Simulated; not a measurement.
## Geometry relaxation of In₉P₁₀ (part 1 of 3)

In₉P₁₀ (slab, 19 atoms in the cell), computed with DFT PBEsol, scalar-relativistic, plane waves, PAW, no spin polarisation.

The structure derives from an entry of the Crystallography Open Database. It belongs to a series of runs on one base structure; here: (2 1 0) slab, atoms relaxed. Figures and captions count atoms from 1; the log counts them from 0 in places.

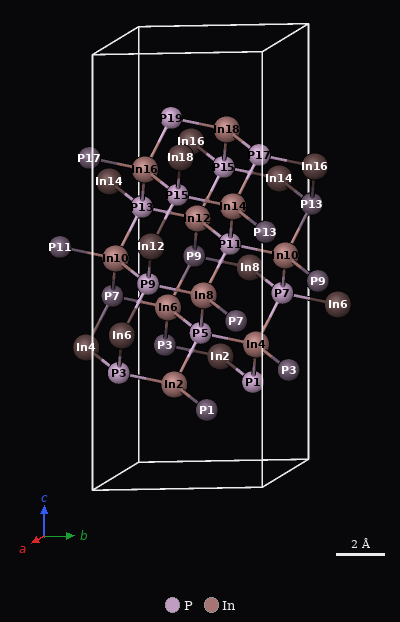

Fig. 1: The structure as given in the input (ball-and-stick view of the cell of the calculation, with the vacuum cut short, seen slightly off an axis; neighbours outside the cell are drawn fainter; atoms are numbered from 1 in the order of the input). An atom can appear more than once, as a periodic image.

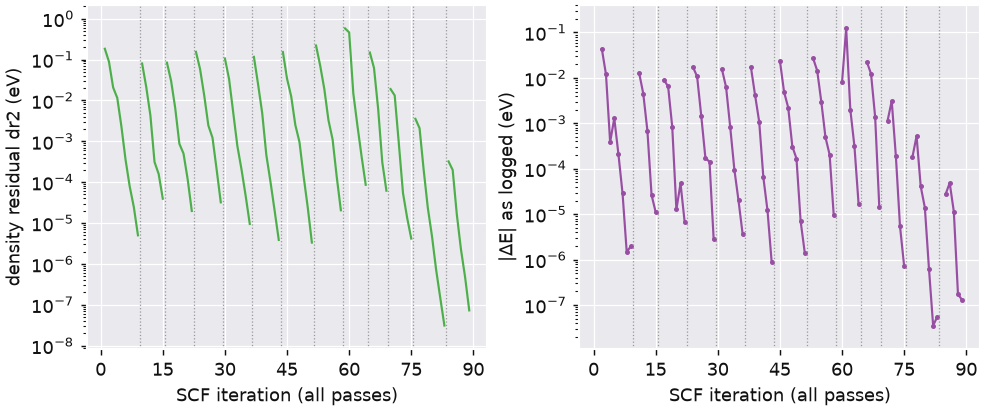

Fig. 2: Convergence of the self-consistent field: density residual dr2 and size of the energy change against the SCF iteration. The dotted lines part the SCF passes of the relaxation: geometry steps, rejected trials and re-solves on a re-selected basis. The 13 passes take 5 to 9 iterations each, 89 in all.

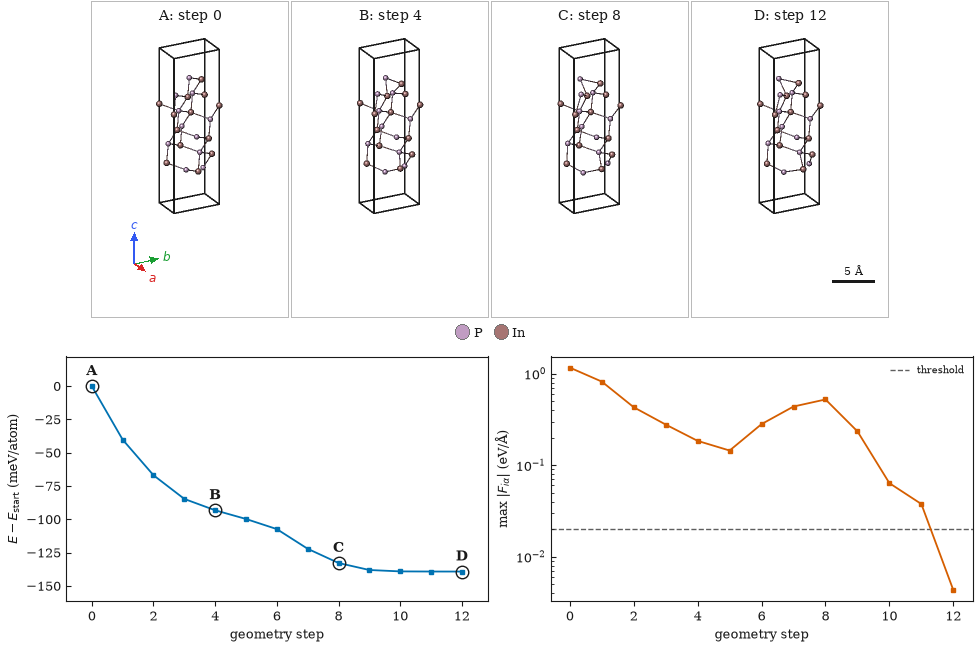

Fig. 3: Frames of the relaxation (ball-and-stick view of the cell of the calculation, with the vacuum cut short (origin shifted), seen slightly off an axis) above the curves, on which the letters mark them (the first geometry is step 0 here and step 1 in the log).

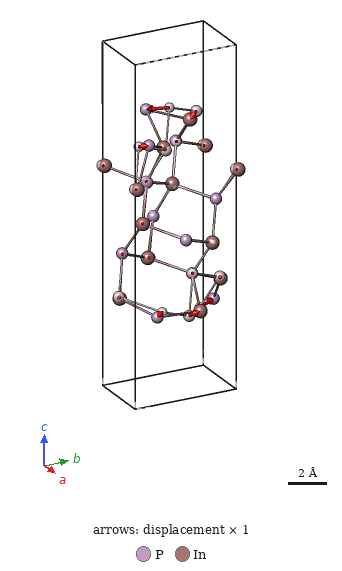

Fig. 4: Start (faint) and end (solid) with the displacements as red arrows, at true length (ball-and-stick view of the cell of the calculation, with the vacuum cut short (origin shifted), seen slightly off an axis). The energy falls by 139 meV per atom in 12 geometry steps. Largest force component: 1.2 eV/Å at the start, 0.0043 eV/Å at the end. The largest moves, 1.37 Å, are those of P1 and P19. By element the largest moves are P 1.37 Å, In 0.75 Å. The lattice vectors keep their values. Among the contacts that change: P17–P19 4.157 → 2.200 Å, In2–P3 2.545 → 3.254 Å, In16–P19 2.545 → 2.748 Å, In4–P5 2.545 → 2.649 Å. New near contacts form: P17–P19 (4.16 → 2.20 Å), P1–P3 (4.16 → 2.20 Å). Among the angles that change: P17–In18–P19 109.5° → 147.1°, In16–P19–In18 109.5° → 76.7°, P15–In16–P19 109.5° → 134.6°. (Atoms are counted from 1 in the order of the input.)

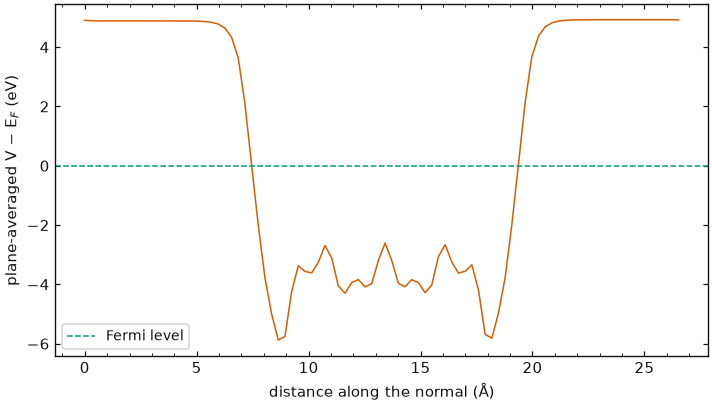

Fig. 5: Plane average of the electrostatic potential energy of an electron across the cell, from the Fermi level. The vacuum level lies 4.92 eV above the Fermi level on the upper side and 4.88 eV on the lower.

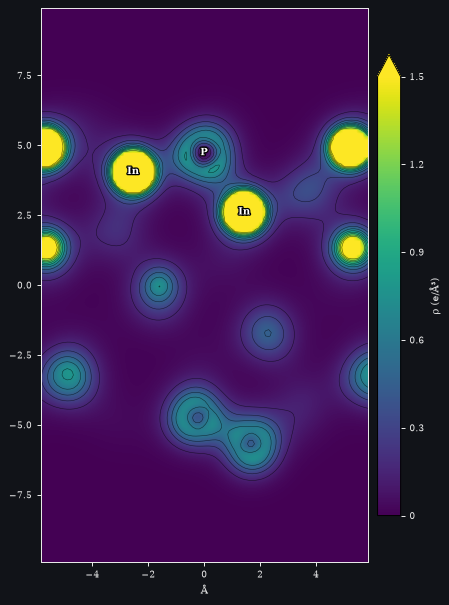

Fig. 6: Valence charge density (pseudo) on the (110) plane of the calculation cell, a cut from vacuum to vacuum. The section cuts through In and P sites. In–P (2.56 Å): the density is about 0.44 e/Å³ at the midpoint. In–P (2.64 Å): ρ is about 0.39 e/Å³ halfway. The density dies away to nearly zero in the vacuum. The fields are those of the smooth PAW valence density.

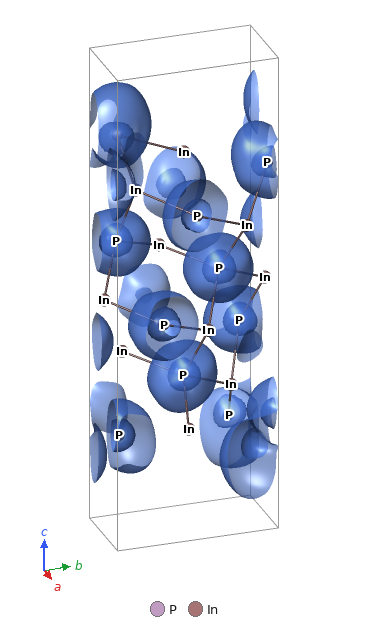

Fig. 7: Isosurface of the ELF at 0.65 (blue), seen slightly off an axis. Only the valence region is drawn (cores and ρ < 0.01 e/Å³ removed). Sticks mark near contacts. Profiles from the grid: P–P (2.20 Å): the ELF peaks at about 0.85 between the atoms, which marks localised, shared-pair bonding. In–P (2.51 Å): the ELF is about 0.55 at the midpoint.

These pictures come from the run below.

The input
```yaml
crystal:
  lattice:
    - [5.8781820746, 0.0, 0.0]
    - [-2.9390910373, 6.5720073515, 0.0]
    - [0.0, 0.0, 26.8296132326]
  atoms:
    - { symbol: P, position: [0.1, 0.7, 0.2795418605] }
    - { symbol: In, position: [0.7, 0.4, 0.3040372093] }
    - { symbol: P, position: [0.8, 0.1, 0.3285325582] }
    - { symbol: In, position: [0.4, 0.8, 0.353027907] }
    - { symbol: P, position: [0.5, 0.5, 0.3775232558] }
    - { symbol: In, position: [0.1, 0.2, 0.4020186047] }
    - { symbol: P, position: [0.2, 0.9, 0.4265139535] }
    - { symbol: In, position: [0.8, 0.6, 0.4510093023] }
    - { symbol: P, position: [0.9, 0.3, 0.4755046512] }
    - { symbol: In, position: [0.5, 0.0, 0.5] }
    - { symbol: P, position: [0.6, 0.7, 0.5244953488] }
    - { symbol: In, position: [0.2, 0.4, 0.5489906977] }
    - { symbol: P, position: [0.3, 0.1, 0.5734860465] }
    - { symbol: In, position: [0.9, 0.8, 0.5979813953] }
    - { symbol: P, position: [0.0, 0.5, 0.6224767442] }
    - { symbol: In, position: [0.6, 0.2, 0.646972093] }
    - { symbol: P, position: [0.7, 0.9, 0.6714674418] }
    - { symbol: In, position: [0.3, 0.6, 0.6959627907] }
    - { symbol: P, position: [0.4, 0.3, 0.7204581395] }
basis:
  ecutwfc: 420
kpoints:
  mp_grid: { grid: [7, 6, 1] }
hamiltonian:
  xc: pbesol
scf:
  occupations: { method: gaussian, width: 0.05 }
output:
  forces: true
  eigenvalues: true
  write_density: true
  write_potential: true
  elf: true
  volumetric_format: npy
relax:
  adjacent_minimum: "off"
  f_tol: 0.02
  max_steps: 60
efield:
  axis: 3
  dipole_correction: true
  ramp_width: 0.04
```

Launched with:
```bash
dft run input.yaml --threads 2 --pin off --max-ram 5120MiB --backend cpu --events-out ev --progress --plain --runs-dir out
```

Output
```
Engine: dft, x86_64-unknown-linux-gnu
Pseudopotentials: kind: paw
Pseudopotential: P, paw, valence charge 5, recommended cutoff 420 eV (normal), P.paw
Pseudopotential: In, paw, valence charge 13, recommended cutoff 420 eV (normal), In.paw
Functional definition: PBEsol
  exchange = pbesol_x
  correlation = pbesol_c
Crystal: 19 atoms, lattice volume = 1036.467 Å³
Basis set: ecut = 420 eV, 20201 PW (Γ), exchange–correlation on 80×100×360 points (8 copies of the dense FFT grid, shifted against one another)
Bands: 103, of which v1, the nominal top of the filled ones, is band 84 counted from 1 (83 counted from 0)
Symmetry: 1 space group operations
k-points: 22 of 42 (time reversal used)
Non-local potential: P, projectors of the file, l = 0: 2, l = 1: 2, l = 2: 2
Non-local potential: In, projectors of the file, l = 0: 2, l = 1: 2, l = 2: 2, l = 3: 2
PAW form: soft (Blöchl's): semilocal exchange-correlation on the pseudo side does not see the compensation charge
PAW frozen core: P, regenerated for the run's functional, and the local potential with it (the file was generated under x = pbe(κ = 0.804, μ = 0.2195149727645171), c = pbe(β = 0.06672455060314922))
PAW frozen core: In, regenerated for the run's functional, and the local potential with it (the file was generated under x = pbe(κ = 0.804, μ = 0.2195149727645171), c = pbe(β = 0.06672455060314922))
PAW one-centre angular grid: P, 110 points (default); XC on 64 Gauss nodes
PAW one-centre angular grid: In, 590 points (default); XC on 64 Gauss nodes
Initial density: superposition of atomic densities (neutral atoms: chi_scale 0, normalization atom), corrected by the library's trained network
Initial wavefunctions: pseudopotential atomic-orbital guess
Functional: x = pbesol(κ = 0.804, μ = 0.12345679012345678), c = pbesol(β = 0.046)
SCF iter   1: F=—  HF=-57125.227331 eV  |F-HF|=—  |Δ(HF+E_count)|=         —  Δρ=3.54e-3  dr2=1.83e-1  ethr=1.77e-3  p=0.000 e·Å  D=8.51e-14 V/Å  ΔV_dip=-0.00 eV  dr2_dipole=4.53e-7  V_vac-E_F(+/−)=5.17/5.17 eV  ⟨swp⟩=8.0  Hψ=10047  notcnv=0  defer=155
efield: sawtooth ramp at fractional position 0.9800 (placed from the atoms, in the widest stretch of the axis that holds none; the zero of the levels goes with the place), width 0.0400; the density the first Hamiltonian is built on has a dipole p = 0.000 e·Å; the dipole correction subtracts the counter field D = 8.51e-14 V/Å, which shifts the + side's vacuum level by -0.00 eV against the − side's; the planar-averaged density in the ramp window peaks in size at 6.3e-6 e/Å³
preconditioner: auto → LDOS  [metal: Δε(μ)=0.003 eV  Ē_g=12.579 eV  σ=0.050 eV  W_gap=0.04  n_scr=136 (ndim 8)  ℏωp=14.9 eV  f_vac=0.483  D(μ)=17.55/eV (n_scr^D=84)  β→1.0]
SCF iter   2: F=—  HF=-57125.183907 eV  |F-HF|=—  |Δ(HF+E_count)|=   4.34e-2  Δρ=2.11e-3  dr2=8.81e-2  ethr=1.09e-4  p=0.000 e·Å  D=4.80e-6 V/Å  ΔV_dip=-0.00 eV  dr2_dipole=7.05e-6  V_vac-E_F(+/−)=5.19/5.19 eV  ⟨swp⟩=2.9  Hψ=4684  notcnv=0  defer=263
SCF iter   3: F=—  HF=-57125.171964 eV  |F-HF|=—  |Δ(HF+E_count)|=   1.19e-2  Δρ=8.26e-4  dr2=2.08e-2  ethr=5.27e-5  p=0.000 e·Å  D=5.35e-6 V/Å  ΔV_dip=-0.00 eV  dr2_dipole=2.68e-6  V_vac-E_F(+/−)=5.20/5.20 eV  ⟨swp⟩=2.0  Hψ=3956  notcnv=0  defer=263
SCF iter   4: F=—  HF=-57125.171579 eV  |F-HF|=—  |Δ(HF+E_count)|=   3.85e-4  Δρ=6.08e-4  dr2=1.15e-2  ethr=1.25e-5  p=0.000 e·Å  D=1.66e-6 V/Å  ΔV_dip=-0.00 eV  dr2_dipole=2.72e-7  V_vac-E_F(+/−)=5.21/5.21 eV  ⟨swp⟩=2.0  Hψ=3724  notcnv=0  defer=263
SCF iter   5: F=—  HF=-57125.170284 eV  |F-HF|=—  |Δ(HF+E_count)|=   1.29e-3  Δρ=2.31e-4  dr2=2.31e-3  ethr=6.87e-6  p=-0.000 e·Å  D=-1.85e-6 V/Å  ΔV_dip=0.00 eV  dr2_dipole=4.11e-9  V_vac-E_F(+/−)=5.22/5.22 eV  ⟨swp⟩=3.0  Hψ=3953  notcnv=0  defer=263
SCF iter   6: F=—  HF=-57125.170073 eV  |F-HF|=—  |Δ(HF+E_count)|=   2.11e-4  Δρ=1.12e-4  dr2=3.55e-4  ethr=1.38e-6  p=-0.000 e·Å  D=-4.32e-6 V/Å  ΔV_dip=0.00 eV  dr2_dipole=1.83e-8  V_vac-E_F(+/−)=5.22/5.22 eV  ⟨swp⟩=2.4  Hψ=3311  notcnv=0  defer=263
SCF iter   7: F=—  HF=-57125.170045 eV  |F-HF|=—  |Δ(HF+E_count)|=   2.86e-5  Δρ=5.44e-5  dr2=7.90e-5  ethr=2.13e-7  p=-0.000 e·Å  D=-4.66e-6 V/Å  ΔV_dip=0.00 eV  dr2_dipole=1.02e-8  V_vac-E_F(+/−)=5.22/5.22 eV  ⟨swp⟩=2.1  Hψ=3695  notcnv=0  defer=263
SCF iter   8: F=—  HF=-57125.170046 eV  |F-HF|=—  |Δ(HF+E_count)|=   1.49e-6  Δρ=2.82e-5  dr2=2.46e-5  ethr=4.73e-8  p=-0.000 e·Å  D=-4.40e-6 V/Å  ΔV_dip=0.00 eV  dr2_dipole=9.30e-10  V_vac-E_F(+/−)=5.22/5.22 eV  ⟨swp⟩=2.3  Hψ=3239  notcnv=0  defer=263
SCF iter   9: F=-57125.170041 eV  HF=-57125.170044 eV  |F-HF|=3.52e-6  |Δ(HF+E_count)|=   1.95e-6  Δρ=1.28e-5  dr2=5.00e-6  ethr=5.99e-9  p=-0.000 e·Å  D=-4.22e-6 V/Å  ΔV_dip=0.00 eV  dr2_dipole=1.03e-10  V_vac-E_F(+/−)=5.22/5.22 eV  ⟨swp⟩=24.3  Hψ=25829  notcnv=0
SCF 1 converged in 9 iterations: F = -57125.170041 eV  dr2 = 5.00e-6
  Residual-converged pass: ⟨swp⟩=1.0  Hψ=2354  notcnv=0  max |occ|·‖R‖ = 7.0e-9 eV (tolerance 1.0e-8 eV)  dr2=5.00e-6  dr2_onsite=5.36e-8  max |Δocc| = 1.5e-10
  greatest PAW one-centre occupation: 0.982 electrons in one spin orbital (limit 2), on the In atom at site 17 (counted from 0), in its partial waves of l = 2
relax step   1: F+E_penalty+E_count = -57125.17004071 eV  Δ(F+E_penalty+E_count) = +0.000e0 eV  max|allowed force component| = 1.164e0 eV/Å  Δτ_max = 0.0000 Å  (9 SCF iters, dr2 threshold 1.00e-5 eV, accepted)
Initial density: handed on by an earlier stage of this run
Initial wavefunctions: those handed on with the density
iter 1 solved again at ethr=4.75e-5 eV; its pass at ethr=3.10e-3 eV (dr2=7.93e-2 eV) is discarded
SCF iter   1: F=—  HF=-57125.951182 eV  |F-HF|=—  |Δ(HF+E_count)|=         —  Δρ=3.18e-3  dr2=7.98e-2  ethr=4.75e-5  p=-0.000 e·Å  D=-4.22e-6 V/Å  ΔV_dip=0.00 eV  dr2_dipole=2.41e-6  V_vac-E_F(+/−)=5.24/5.24 eV  ⟨swp⟩=2.0  Hψ=9058  notcnv=0  defer=251
efield: sawtooth ramp at fractional position 0.9800 (handed on by an earlier solve), width 0.0400; the density the first Hamiltonian is built on has a dipole p = -0.000 e·Å; the dipole correction subtracts the counter field D = -4.22e-6 V/Å, which shifts the + side's vacuum level by +0.00 eV against the − side's; the planar-averaged density in the ramp window peaks in size at 8.2e-8 e/Å³
preconditioner: auto → LDOS  [metal: Δε(μ)=0.013 eV  Ē_g=12.617 eV  σ=0.050 eV  W_gap=0.15  n_scr=136 (ndim 8)  ℏωp=14.9 eV  f_vac=0.487  D(μ)=17.22/eV (n_scr^D=84)  β→1.0]
SCF iter   2: F=—  HF=-57125.938278 eV  |F-HF|=—  |Δ(HF+E_count)|=   1.29e-2  Δρ=1.27e-3  dr2=2.12e-2  ethr=4.75e-5  p=-0.000 e·Å  D=-8.52e-6 V/Å  ΔV_dip=0.00 eV  dr2_dipole=5.85e-8  V_vac-E_F(+/−)=5.26/5.26 eV  ⟨swp⟩=2.0  Hψ=4029  notcnv=0  defer=251
SCF iter   3: F=—  HF=-57125.933757 eV  |F-HF|=—  |Δ(HF+E_count)|=   4.52e-3  Δρ=4.74e-4  dr2=4.30e-3  ethr=1.27e-5  p=-0.000 e·Å  D=-9.07e-6 V/Å  ΔV_dip=0.00 eV  dr2_dipole=1.35e-7  V_vac-E_F(+/−)=5.28/5.28 eV  ⟨swp⟩=2.0  Hψ=4072  notcnv=0  defer=251
SCF iter   4: F=—  HF=-57125.933071 eV  |F-HF|=—  |Δ(HF+E_count)|=   6.86e-4  Δρ=1.18e-4  dr2=3.11e-4  ethr=2.58e-6  p=-0.000 e·Å  D=-1.06e-5 V/Å  ΔV_dip=0.00 eV  dr2_dipole=7.89e-9  V_vac-E_F(+/−)=5.28/5.28 eV  ⟨swp⟩=2.0  Hψ=3964  notcnv=0  defer=251
SCF iter   5: F=—  HF=-57125.933098 eV  |F-HF|=—  |Δ(HF+E_count)|=   2.65e-5  Δρ=6.45e-5  dr2=1.58e-4  ethr=1.86e-7  p=-0.000 e·Å  D=-1.10e-5 V/Å  ΔV_dip=0.00 eV  dr2_dipole=4.32e-12  V_vac-E_F(+/−)=5.28/5.28 eV  ⟨swp⟩=2.1  Hψ=3904  notcnv=0  defer=251
SCF iter   6: F=-57125.933054 eV  HF=-57125.933087 eV  |F-HF|=3.28e-5  |Δ(HF+E_count)|=   1.11e-5  Δρ=2.99e-5  dr2=3.93e-5  ethr=5.07e-8  p=-0.000 e·Å  D=-1.15e-5 V/Å  ΔV_dip=0.00 eV  dr2_dipole=2.09e-9  V_vac-E_F(+/−)=5.28/5.28 eV  ⟨swp⟩=22.4  Hψ=25164  notcnv=0
SCF 2 converged in 6 iterations: F = -57125.933054 eV  dr2 = 3.93e-5
relax step   2: F+E_penalty+E_count = -57125.93305399 eV  Δ(F+E_penalty+E_count) = -7.630e-1 eV  max|allowed force component| = 8.188e-1 eV/Å  Δτ_max = 0.1949 Å  (6 SCF iters, dr2 threshold 8.46e-5 eV, accepted)
[... from here on the SCF iterations and repeated set-up lines of each step are left out, up to the last step ...]
SCF 3 converged in 7 iterations: F = -57126.440437 eV  dr2 = 1.97e-5
relax step   3: F+E_penalty+E_count = -57126.44043661 eV  Δ(F+E_penalty+E_count) = -5.074e-1 eV  max|allowed force component| = 4.294e-1 eV/Å  Δτ_max = 0.1949 Å  (7 SCF iters, dr2 threshold 4.19e-5 eV, accepted)
SCF 4 converged in 7 iterations: F = -57126.778525 eV  dr2 = 3.20e-5
```

Run time: the PBEsol relaxation behind this (19 atoms in its input) took 53 min of wall time on 2 threads of Intel Xeon Platinum 8259CL (Skylake/Cascade Lake), with a peak memory of 2.7 GiB. The host was shared, and the program was a development build.
